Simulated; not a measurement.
## What a change does: geometry relaxation on TlI

System: TlI (Pm-3m, 2 atoms in the cell).
Method of the first run: DFT, PBEsol, plane waves, PAW, no spin polarisation.

The structure derives from an entry of the Crystallography Open Database. Text and figures count atoms from 1; the logs count them from 0 in places.

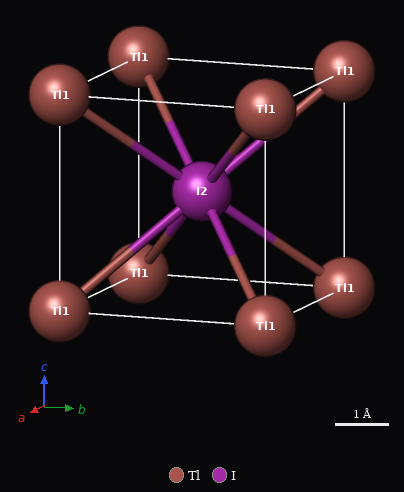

The structure as given in the input (ball-and-stick view of the cell of the calculation, seen slightly off an axis; atoms are numbered from 1 in the order of the input). An atom can appear more than once, as a periodic image. Near neighbours in the periodic cell (some may lie outside the picture): Tl has 8 I at 3.64 Å; I has 8 Tl at 3.64 Å.

## Input, the first run
```yaml
crystal:
  lattice:
    - [4.198, 0.0, 0.0]
    - [0.0, 4.198, 0.0]
    - [0.0, 0.0, 4.198]
  atoms:
    - { symbol: Tl, position: [0.0, 0.0, 0.0] }
    - { symbol: I, position: [0.5, 0.5, 0.5] }
kpoints:
  mp_grid: { grid: [6, 6, 6] }
scf:
  occupations: { method: fixed }
  eigensolver: { kind: davidson }
hamiltonian:
  xc: pbesol
  pseudopotentials: { kind: paw }
relax:
  f_tol: 0.002
  max_steps: 80
  cell: {}
output:
  forces: true
  stress: true
basis:
  precision: f64
```

Command:
```bash
dft run input.yaml --threads 1 --pin off --max-ram 3072MiB --backend cpu --events-out ev --progress --plain --runs-dir out
```

Hardware: 1 thread of Arm Neoverse V2, 24 GiB of memory available, shared host.

## Output, shortened to warnings, some set-up lines, iterations and results (the first run)
```
Basis set: ecut = 420 eV, 1419 PW (Γ), exchange–correlation on 60×60×60 points (8 copies of the dense FFT grid, shifted against one another)
Symmetry: 48 space group operations
k-points: 20 of 216
Initial density: superposition of atomic densities (neutral atoms: chi_scale 0, normalization atom), corrected by the library's trained network
[...]
SCF iter   1: F=—  HF=-18729.093754 eV  |F-HF|=—  |Δ(HF+E_count)|=         —  Δρ=2.43e-3  dr2=7.80e-3  ethr=1.77e-3  ⟨swp⟩=8.6  Hψ=1596  notcnv=0
SCF iter   2: F=—  HF=-18729.092208 eV  |F-HF|=—  |Δ(HF+E_count)|=   1.55e-3  Δρ=1.10e-3  dr2=1.40e-3  ethr=2.60e-5  ⟨swp⟩=4.2  Hψ=1031  notcnv=0  defer=9
SCF iter   3: F=—  HF=-18729.092063 eV  |F-HF|=—  |Δ(HF+E_count)|=   1.45e-4  Δρ=3.17e-4  dr2=6.54e-5  ethr=2.20e-7  ⟨swp⟩=4.0  Hψ=2029  notcnv=0  defer=1
SCF iter   4: F=—  HF=-18729.092092 eV  |F-HF|=—  |Δ(HF+E_count)|=   2.85e-5  Δρ=7.24e-5  dr2=3.45e-6  ethr=2.18e-7  ⟨swp⟩=3.8  Hψ=1012  notcnv=0
SCF iter   5: F=—  HF=-18729.092095 eV  |F-HF|=—  |Δ(HF+E_count)|=   2.81e-6  Δρ=1.56e-5  dr2=1.74e-7  ethr=1.15e-8  ⟨swp⟩=3.6  Hψ=1019  notcnv=0
[... 19 lines ...]
SCF iter   3: F=—  HF=-18729.101285 eV  |F-HF|=—  |Δ(HF+E_count)|=   1.00e-7  Δρ=4.63e-6  dr2=3.50e-9  ethr=1.18e-11  ⟨swp⟩=3.0  Hψ=1944  notcnv=0
SCF iter   4: F=—  HF=-18729.101285 eV  |F-HF|=—  |Δ(HF+E_count)|=   3.49e-9  Δρ=2.75e-7  dr2=4.23e-11  ethr=1.17e-11  ⟨swp⟩=3.0  Hψ=973  notcnv=0
SCF iter   5: F=-18729.101285 eV  HF=-18729.101285 eV  |F-HF|=0.00e0  |Δ(HF+E_count)|=  2.91e-11  Δρ=8.79e-8  dr2=6.43e-12  ethr=1.00e-12  ⟨swp⟩=3.0  Hψ=871  notcnv=0
SCF 4 converged in 5 iterations: F = -18729.101285 eV  dr2 = 6.43e-12
relax step   4: F+E_penalty+E_count = -18729.10128519 eV  Δ(F+E_penalty+E_count) = +5.602e-4 eV  max|allowed force component| = 5.621e-30 eV/Å  Δτ_max = 0.0000 Å  P = +0.047 …
basis re-selected at this cell: Δ(F+E_penalty+E_count) = +5.602e-4 eV, ΔP = -0.001 GPa vs the last step (what re-selecting the basis moved, of the pressure what is left beyond the Pulay correction that the steps carried, after the strain that the cell walked since its last selection, with what the …
SCF converged after 5 iterations
Free energy (F): -18729.101285 eV
Harris-Foulkes:  -18729.101285 eV  (|F-HF|=0.00e0)
Internal energy: -18729.101285 eV  (E = F + TS)
E sigma→0 (E₀):  -18729.101285 eV
Fermi energy:    6.729554 eV
--- Per-component energies (eV) ---
  E_band       = -380.308446
  E_kinetic    = 520.822388
  E_local      = -2811.920746  (includes V_loc(G=0)·N_el)
  E_nonlocal   = 230.836144
  E_hartree    = 1318.805930
  E_xc         = -356.280832
  E_vxc        = -270.726451  (∫ρ·V_xc dr)
  E_paw        = -14751.732452  (= ΣΔE_a)
  E_vpaw       = -686.931567  (= ΣTr[D̂ρ^β])
  E_aug_tail   = 0.000023  (compensation charges beyond the density's cutoff)
  E_ewald      = -2880.082148
  E_core_change = 0.450407  (= ΣΔE_core)
  E_smearing   = -0.000000  (= −TS)
  E_closure    = -0.000000  (closes the sum)
  Σ components = -18729.101285   (vs F -18729.101285, Δ=0.00e0)
--- Forces (eV/Å), atoms counted from 1 ---
  atom   1  Tl    -0.00000000    -0.00000000    -0.00000000
  atom   2  I      0.00000000    -0.00000000    -0.00000000
  max |Σ_I F_I| component: 9.80e-30 eV/Å
--- Stress (GPa, compression-positive) ---
        0.047155       0.000000      -0.000000
       -0.000000       0.047155      -0.000000
       -0.000000      -0.000000       0.047155
  P = ⅓ Tr σ = 0.0472 GPa (0.472 kbar)
--- Relaxed structure (3 steps of the walk, 3 accepted, 1 SCFs on fresh bases) ---
  F+E_penalty+E_count = -18729.10128519 eV   max|allowed force component| = 5.621e-30 eV/Å   (the final SCF, on the basis selected at the relaxed cell)
  cell:  # Å, volume = 70.6819 Å³
    - [4.134625129102459, 1.2197556314452491e-33, -4.49383653690355e-34]
    - [5.7777898331617076e-34, 4.134625129102459, 0.0]
    - [-3.2098832406453932e-34, -6.419766481290786e-35, 4.134625129102459]
  atoms:
    - { symbol: Tl, position: [5.563357409579232e-47, 2.6881242894713213e-36, 2.8673325754453487e-36] }
    - { symbol: I, position: [0.5, 0.5, 0.5] }
```

The input of the second run differs as follows (lines with − go, lines with + come):
```diff
-  mp_grid: { grid: [6, 6, 6] }
+  mp_grid: { grid: [10, 10, 10] }
-  occupations: { method: fixed }
-  eigensolver: { kind: davidson }
+  occupations: { method: fermi_dirac, width: 0.1 }
-basis:
-  precision: f64
```

What does this change do to the results?

The free energy of the second run is 0.8 meV per atom lower, the joint effect of these numerical settings. The volume per atom goes from 35.34 to 35.31 Å³. The SCF takes 22 iterations over all geometry steps against 21. The irreducible k-points go from 20 to 56. On the same kind of shared host the second run took about 1.8 times as long.

## Output, shortened to warnings, some set-up lines, iterations and results (the second run)
```
Basis set: ecut = 420 eV, 1419 PW (Γ), exchange–correlation on 60×60×60 points (8 copies of the dense FFT grid, shifted against one another)
Symmetry: 48 space group operations
k-points: 56 of 1000
Initial density: superposition of atomic densities (neutral atoms: chi_scale 0, normalization atom), corrected by the library's trained network
[...]
SCF iter   1: F=—  HF=-18729.097305 eV  |F-HF|=—  |Δ(HF+E_count)|=         —  Δρ=2.34e-3  dr2=7.39e-3  ethr=1.77e-3  ⟨swp⟩=6.4  Hψ=5596  notcnv=0
SCF iter   2: F=—  HF=-18729.093713 eV  |F-HF|=—  |Δ(HF+E_count)|=   3.59e-3  Δρ=1.23e-3  dr2=1.75e-3  ethr=2.46e-5  ⟨swp⟩=2.3  Hψ=2004  notcnv=0
SCF iter   3: F=—  HF=-18729.093462 eV  |F-HF|=—  |Δ(HF+E_count)|=   2.51e-4  Δρ=2.91e-4  dr2=5.94e-5  ethr=5.85e-6  ⟨swp⟩=2.2  Hψ=1707  notcnv=0
SCF iter   4: F=—  HF=-18729.093446 eV  |F-HF|=—  |Δ(HF+E_count)|=   1.58e-5  Δρ=1.11e-4  dr2=1.22e-5  ethr=1.98e-7  ⟨swp⟩=2.0  Hψ=1904  notcnv=0
SCF iter   5: F=—  HF=-18729.093448 eV  |F-HF|=—  |Δ(HF+E_count)|=   1.27e-6  Δρ=6.64e-5  dr2=3.61e-6  ethr=4.07e-8  ⟨swp⟩=1.8  Hψ=1292  notcnv=0
[... 20 lines ...]
SCF iter   3: F=—  HF=-18729.102958 eV  |F-HF|=—  |Δ(HF+E_count)|=   1.07e-7  Δρ=4.80e-6  dr2=3.59e-9  ethr=2.93e-10  ⟨swp⟩=2.2  Hψ=1682  notcnv=0
SCF iter   4: F=—  HF=-18729.102958 eV  |F-HF|=—  |Δ(HF+E_count)|=   3.95e-9  Δρ=3.56e-7  dr2=8.69e-11  ethr=1.20e-11  ⟨swp⟩=2.1  Hψ=1383  notcnv=0
SCF iter   5: F=-18729.102958 eV  HF=-18729.102958 eV  |F-HF|=7.28e-12  |Δ(HF+E_count)|=  4.00e-11  Δρ=1.10e-7  dr2=9.90e-12  ethr=1.00e-12  ⟨swp⟩=6.0  Hψ=4742  notcnv=0
SCF 4 converged in 5 iterations: F = -18729.102958 eV  dr2 = 9.90e-12
relax step   4: F+E_penalty+E_count = -18729.10295790 eV  Δ(F+E_penalty+E_count) = +5.701e-4 eV  max|allowed force component| = 3.221e-30 eV/Å  Δτ_max = 0.0000 Å  P = +0.049 …
basis re-selected at this cell: Δ(F+E_penalty+E_count) = +5.701e-4 eV, ΔP = -0.001 GPa vs the last step (what re-selecting the basis moved, of the pressure what is left beyond the Pulay correction that the steps carried, after the strain that the cell walked since its last selection, with what the …
SCF converged after 5 iterations
Free energy (F): -18729.102958 eV
Harris-Foulkes:  -18729.102958 eV  (|F-HF|=7.28e-12)
Internal energy: -18729.102883 eV  (E = F + TS)
E sigma→0 (E₀):  -18729.102921 eV
Entropy (-TS):   -0.000075 eV (-0.037 meV/atom)
Fermi energy:    7.524376 eV
--- Per-component energies (eV) ---
  E_band       = -380.039373
  E_kinetic    = 520.826653
  E_local      = -2810.484142  (includes V_loc(G=0)·N_el)
  E_nonlocal   = 230.826262
  E_hartree    = 1318.220678
  E_xc         = -356.287003
  E_vxc        = -270.734884  (∫ρ·V_xc dr)
  E_paw        = -14751.722899  (= ΣΔE_a)
  E_vpaw       = -686.914639  (= ΣTr[D̂ρ^β])
  E_aug_tail   = 0.000022  (compensation charges beyond the density's cutoff)
  E_ewald      = -2880.932862
  E_core_change = 0.450407  (= ΣΔE_core)
  E_smearing   = -0.000075  (= −TS)
  E_closure    = 0.000000  (closes the sum)
  Σ components = -18729.102958   (vs F -18729.102958, Δ=0.00e0)
--- Forces (eV/Å), atoms counted from 1 ---
  atom   1  Tl     0.00000000     0.00000000     0.00000000
  atom   2  I      0.00000000     0.00000000    -0.00000000
  max |Σ_I F_I| component: 6.18e-30 eV/Å
--- Stress (GPa, compression-positive) ---
        0.049124      -0.000000       0.000000
       -0.000000       0.049124      -0.000000
        0.000000      -0.000000       0.049124
  P = ⅓ Tr σ = 0.0491 GPa (0.491 kbar)
--- Relaxed structure (3 steps of the walk, 3 accepted, 1 SCFs on fresh bases) ---
  F+E_penalty+E_count = -18729.10295790 eV   max|allowed force component| = 3.221e-30 eV/Å   (the final SCF, on the basis selected at the relaxed cell)
  cell:  # Å, volume = 70.6193 Å³
    - [4.133404209572707, -3.2274372896176726e-34, 5.7777898331617076e-34]
    - [-3.2274372896176726e-34, 4.133404209572707, 0.0]
    - [5.7777898331617076e-34, 0.0, 4.133404209572707]
  atoms:
    - { symbol: Tl, position: [-2.086259028592212e-47, 2.6881242896225754e-36, 2.8673325756122495e-36] }
    - { symbol: I, position: [0.5, 0.5, 0.5] }
```

## The two runs side by side

```csv
quantity,the first run,the second run
outcome,converged,converged
free energy per atom (eV),−9364.5506,−9364.5515
pressure (GPa),0.05,0.05
volume per atom (Å³),35.34,35.31
largest force (eV/Å),0.000,0.000
SCF iterations,21,22
irreducible k-points,20,56
wall time (shared host),6.8 s,12 s
```

For both runs: Spin–orbit coupling is left out, which matters for Tl.
